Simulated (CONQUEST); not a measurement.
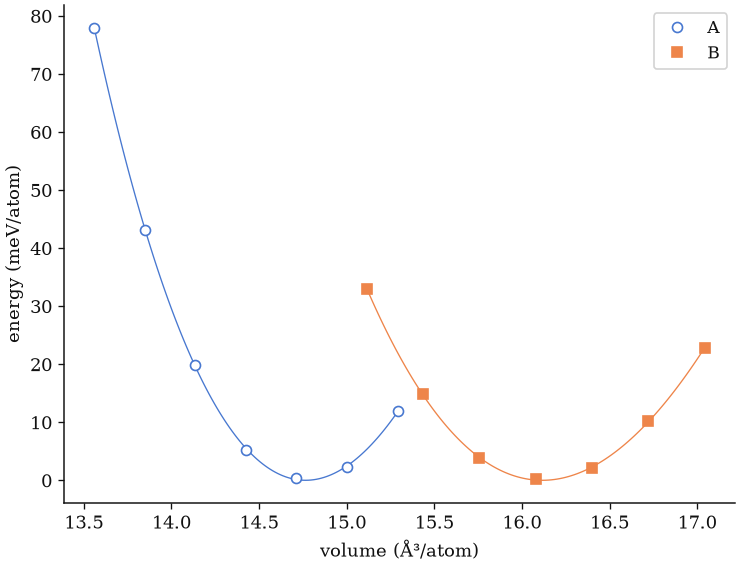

The figure compares two calculations of the energy against volume, each curve from its own zero. The first is for TiPd, space group Pm-3m (No. 221).

The cell holds 2 atoms.

Calculation (CONQUEST 1.3): DFT in numerical atomic orbitals with pseudopotentials, no spin polarisation; energies at scaled volumes of the given cell, shape and fractions fixed, counted from the fit's minimum, third-order Birch-Murnaghan fit. Level: PBE.

- k mesh: 7×7×7
- occupations: Fermi–Dirac
- smearing width: 0.05 eV
- potentials: PseudoDojo NC PBE
- program settings: basis DZP, grid points 36,36,36

In the second, Pd is replaced by Ru on all its sites, which gives TiRu in the same structure.

Which of A and B is the second calculation, and what did the change do?

Answer. A. The equilibrium volume falls from 16.12 to 14.77 Å³/atom (−8.4 %) and the bulk modulus rises from 152 to 216 GPa (+42 %).

V0 and the bulk modulus come from third-order Birch–Murnaghan fits.

Time and hardware: of two timed runs behind this (PBE equation of state), the shorter needed 5.8 min of wall time and the longer 15 min, on one thread of AMD EPYC 9R45 (Zen 5) or Intel Xeon Platinum 8259CL (Skylake/Cascade Lake). The hosts were shared with other jobs.
